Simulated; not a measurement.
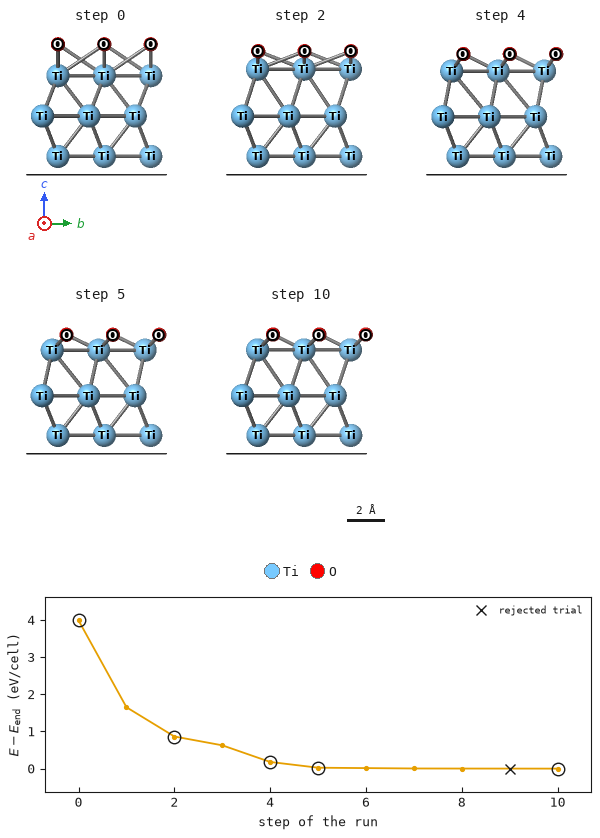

Frames of a constrained relaxation of a slab of composition Ti₃O (cut from the P6_3/mmc phase), marked on the history of the run. A ball-and-stick model of the 3 × 3 repeat of the cell, outlined in the plane, without the vacuum, seen along the a axis.

Case: O put at a bridge Ti-Ti site. The slab is the (0 0 1) face of Ti with O on it. 1 atoms are held fixed.

All numbers below come from DFT r2SCAN, scalar-relativistic, plane waves, PAW. (plane-wave cutoff 500 eV; k-point mesh 12 × 12 × 1; occupations gaussian; smearing width 0.1 eV; no spin polarisation; dipole correction; atoms relaxed in a fixed cell; force threshold 0.03 eV/Å; at most 70 steps)

What happens along the run?

The largest move is that of the O atom, 1.03 Å at 53° to the normal (−c side). By element the largest moves are O 1.03 Å, Ti 0.26 Å. The cell doesn't change. Near-neighbour distances that change, for instance: O–Ti 3.070 → 1.894 Å, O–Ti 3.070 → 3.492 Å, O–Ti 2.261 → 1.892 Å, Ti–Ti 2.786 → 3.035 Å. Bond angles that change, for instance: Ti–O–Ti 81.0° → 101.7°. Over 9 accepted moves (10 points after the start) the energy falls by 3.989 eV per cell of the calculation. The largest force component goes from 7 to 0.022 eV/Å. The line search rejected the trial step at point 9 of the run, counted from 0. The run took 91 s on 2 threads of AMD EPYC 9R45 96-Core Processor (Zen 5) (shared host), peak memory 1 GiB. From step 0 to 2: the O atom moves most (0.38 Å), energy −3.124 eV per cell of the calculation. From step 2 to 4: Ti and O atoms move most (0.34 Å), energy −0.685 eV per cell of the calculation. From step 4 to 5: the O atom moves most (0.19 Å), energy −0.155 eV per cell of the calculation. From step 5 to 10: the O atom moves most (0.36 Å), energy −24.5 meV per cell of the calculation.

```
step  E − E(0), meV/atom  largest force component, eV/Å      note
   0                0.00                         7.0066          
   1             -584.25                         4.9454          
   2             -781.07                         1.5257          
   3             -840.40                         0.9529          
   4             -952.44                         1.0558          
   5             -991.09                         0.4833          
   6             -993.71                         0.2990          
   7             -996.28                         0.0737          
   8             -996.77                         0.0517          
   9             -996.76                         0.0704  rejected
  10             -997.23                         0.0224
```

Limits of the set-up: the periodic images lie only 2.9 Å apart, so the values are limited by the cell's size.
